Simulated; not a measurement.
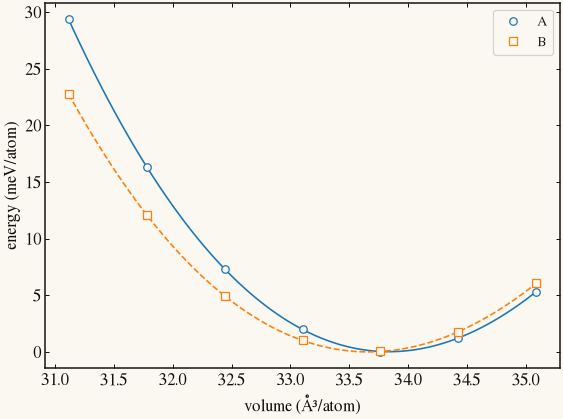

The figure compares two calculations of the energy against volume, each curve from its own zero. The first is for Gd, space group P6_3/mmc (No. 194).

The cell holds 2 atoms.

Calculation: plane-wave DFT, collinear spins; energies at scaled volumes of the given cell, shape and fractions fixed, counted from the fit's minimum, third-order Birch-Murnaghan fit. Level: PBE, collinear spin.

```json
{"setting": "k mesh", "value": "8×8×5"}
{"setting": "occupations", "value": "Fermi–Dirac"}
{"setting": "smearing width", "value": "0.05 eV"}
{"setting": "potentials", "value": "built-in PAW"}
{"setting": "wave cutoff", "value": "420 eV"}
{"setting": "density cutoff", "value": "1680 eV"}
```

In the second, the level changes from PBE to r2SCAN. The second calculation uses wave cutoff 500.0 eV.

Which of A and B is the second calculation, and what did the change do?

A. The equilibrium volume rises from 33.66 to 33.84 Å³/atom (+0.5 %) and the bulk modulus rises from 34.0 to 38.5 GPa (+13 %).

For PBE, limits of the calculation: shape and atomic fractions are frozen while scaling, which makes layered, chain and framework solids too stiff.

For r2SCAN, limits of the calculation: state may lie high; shape and atomic fractions are frozen while scaling, which makes layered, chain and framework solids too stiff.

V0 and the bulk modulus come from third-order Birch–Murnaghan fits.

Wall times with 2 atoms in the input: PBE single point (7 runs), 3.2 to 4 s each; r2SCAN single point (7 runs), 9.7 to 11 s each; PBE equation of state, 25 s; r2SCAN equation of state, 73 s. They ran on 2 threads of Intel Xeon Platinum 8488C (Sapphire Rapids). Each time covers all that its run computed. The hosts were shared, so the times are rough. The program was a development build.
